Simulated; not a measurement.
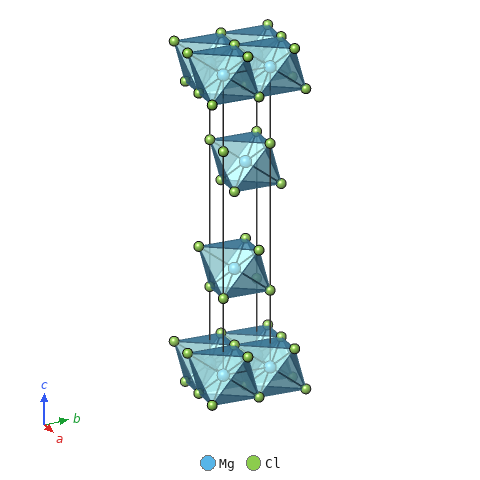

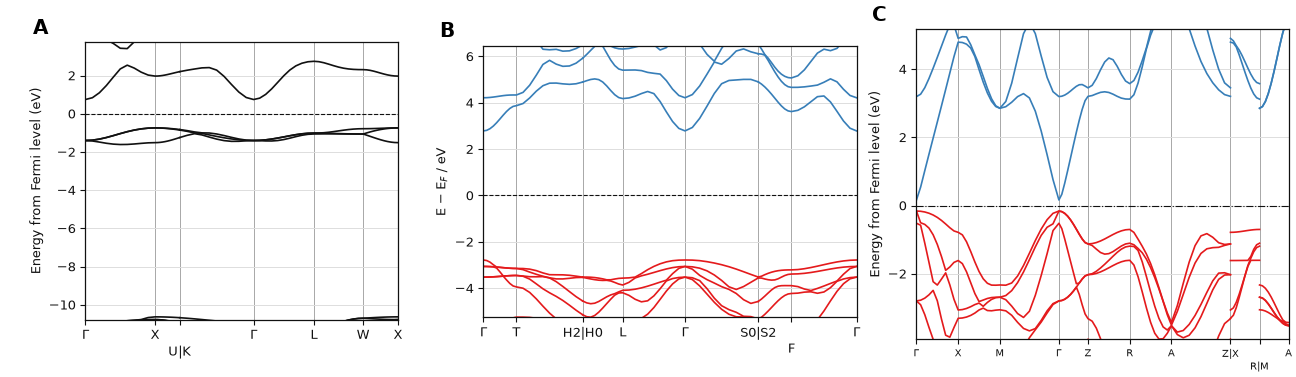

The first picture shows a structure, the second three computed band structures of different materials (energies from the Fermi level, put mid-gap where there is a gap). The structure was calculated with DFT, PBE, plane waves, PAW, no spin polarisation.

Which plot belongs to the structure shown?

B. The structure is MgCl2, space group R-3m (No. 166), 3 atoms in the cell, and the calculation gives a gap of 5.6 eV. The others: A is Rb2O, space group Fm-3m, 3 atoms in the cell (PBE, gap 1.5 eV); C is InGaN2, space group P-4m2 (No. 115), 4 atoms in the cell (PBE, gap 0.3 eV).

Time and hardware: 3 timed runs behind this (PBE band structure) needed 1.4 to 5.8 s of wall time each, on 2 threads of Arm Neoverse V1 (where recorded). Some shared hosts; development build.
